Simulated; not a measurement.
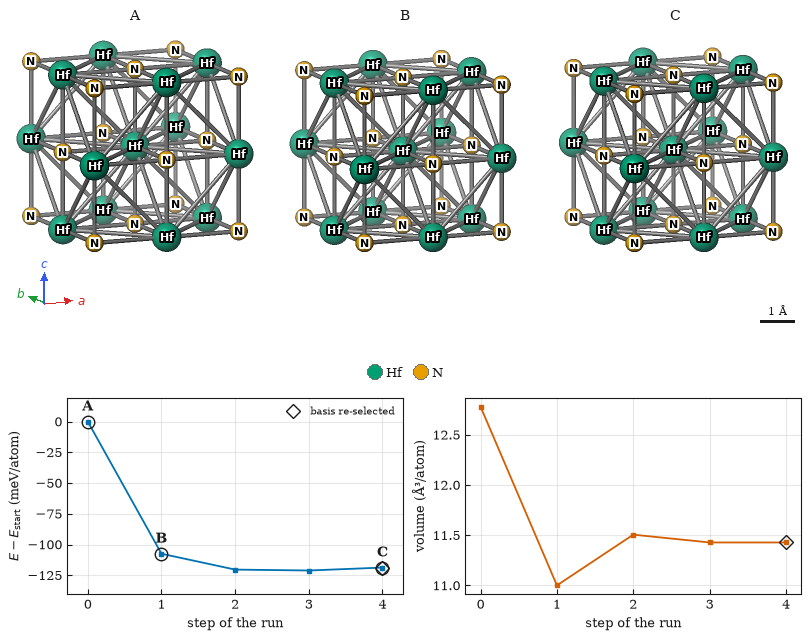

Frames of a relaxation of crystalline HfN (set up in Fm-3m) (coarse preliminary run), marked on the history of the run. A ball-and-stick model of the conventional cell (4 times the calculation's cell), seen slightly off an axis. Lengths and directions refer to the drawn axes.

Case: the second end member.

Level of theory: DFT PBEsol, scalar-relativistic, plane waves, PAW. (plane-wave cutoff 420 eV; k-point mesh 8 × 8 × 8; occupations gaussian; smearing width 0.1 eV; no spin polarisation; cell and atoms relaxed; force threshold 0.05 eV/Å; at most 80 steps)

Q: What happens along the run?

A: The energy falls by 119 meV per atom in 3 accepted moves (4 points after the start). All forces vanish by symmetry, so only the cell relaxes. Pressure: −25.20 GPa at the start and −0.36 GPa at the end. The SCF was repeated once at an unchanged geometry on a basis and grid sized afresh for the cell, which shifted the energy by 2.4 meV per atom at most. The atoms keep their places relative to the cell (all moves are under 0.005 Å). The volume changes by −10.6 %, with a = b = c 4.676 → 4.505 Å (−3.7 %). Some distances before and after: Hf–Hf 3.306 → 3.185 Å, Hf–N 2.338 → 2.252 Å. The space group stays Fm-3m (No. 225). Energy changes below include the shifts from bases selected anew. From step 0 to 1: volume −13.9 %, energy −107 meV per atom. From step 1 to 4: volume +3.9 %, energy −11.3 meV per atom.

| step | E − E(0), meV/atom | pressure, GPa | volume, Å³/atom | note |
| --- | --- | --- | --- | --- |
| 0 | 0.00 | -25.20 | 12.780 |  |
| 1 | -107.49 | 11.61 | 11.000 |  |
| 2 | -120.40 | -2.02 | 11.506 |  |
| 3 | -121.13 | -0.12 | 11.428 |  |
| 4 | -118.75 | -0.36 | 11.428 | same geometry, new basis |

Run time: the PBEsol cell relaxation behind this (2 atoms in its input) took 3.7 s of wall time on 2 threads of Arm Neoverse V1, with a peak memory of 0.3 GiB. Command: `dft run input.yaml --threads 2 --pin off --max-ram 5120MiB --backend cpu --events-out ev --progress --plain --runs-dir out`. The host was shared, so the time is rough. The program was a development build.
